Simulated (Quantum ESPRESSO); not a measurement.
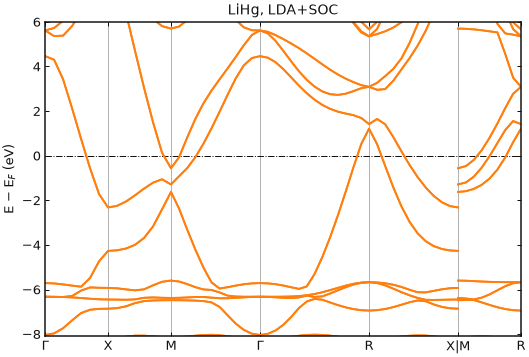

Band structure. Energies are counted from the Fermi level.

What lattice type does the k path imply?

A simple cubic lattice: the path Γ–X–M–Γ–R–X|M–R runs through the special points of its Brillouin zone.

Calculation on CsCl-type LiHg, space group Pm-3m (No. 221), 2 atoms in the cell; cubic a = 3.287 Å.

Method: LDA, PseudoDojo 0.4 FR PBE standard, spin-orbit coupling, no magnetisation, 8×8×8 k mesh, 1007 eV cutoff, Fermi-Dirac smearing of 0.05 eV (Quantum ESPRESSO).

Metal, semiconductor or insulator?

A metal: 6 spinor bands cross the Fermi level along this path (the two partners of a degenerate pair count as two).

On which lines of the path do bands cross the Fermi level?

Bands cross the Fermi level on every line of the path.

The potentials were made for another functional. The cell is at −4 GPa in this functional. Bands are joined in order of energy, so crossings between the computed points show as kinks or gaps.

Cost: the LDA band structure with spin-orbit coupling behind this (2 atoms in its input) took 2.4 min (wall time) on one thread of Arm Neoverse V2. The host was shared with other jobs. Quantum ESPRESSO was version 7.5.
